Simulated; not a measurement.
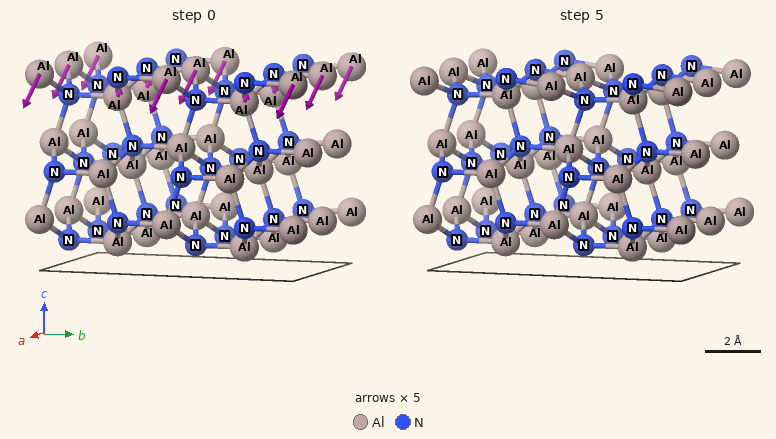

The structure of a slab of composition AlN (cut from the P6_3mc phase) before (left) and after (right) a constrained relaxation, at one scale. The purple arrows give the displacements, magnified 5 times.

The picture is a ball-and-stick view of the cell of the calculation, outlined in the plane, without the vacuum (origin shifted), seen slightly off an axis.

Case: clean slab, lower planes held. The slab is the (1 0 0) face of AlN. 24 atoms are held fixed.

Method: DFT PBE+D3(BJ), scalar-relativistic, plane waves, PAW. Set-up: plane-wave cutoff 420 eV; k-point mesh 3 × 2 × 1; occupations gaussian; smearing width 0.05 eV; no spin polarisation; dipole correction; atoms relaxed in a fixed cell; force threshold 0.03 eV/Å; at most 70 steps.

**What changed between the two?**

The largest moves, 0.29 Å, are those of Al atoms. By element the largest moves are Al 0.29 Å, N 0.05 Å. The cell doesn't change. Among the contacts that change: Al–N 1.901 → 1.770 Å, Al–N 1.889 → 1.969 Å, Al–N 1.889 → 1.834 Å, Al–N 1.889 → 1.870 Å. Bond angles that change, for instance: Al–N–Al 110.8° → 101.3°, N–Al–N 108.1° → 116.4°, N–Al–N 110.8° → 116.0°. Over 5 geometry steps the energy falls by 1.939 eV per cell of the calculation. The largest force component left free by the constraints goes from 1.9 to 0.0033 eV/Å.

Run time: a run of the PBE+D3(BJ) relaxation behind this (48 atoms in its input) took 82 s of wall time on 4 threads of Intel Xeon 6975P-C (Granite Rapids), with a peak memory of 3 GiB. Command: `dft run input.yaml --threads 4 --pin off --max-ram 10240MiB --backend cpu --events-out ev --progress --plain --runs-dir out`. The host was shared, so the time is rough. The program was a development build.
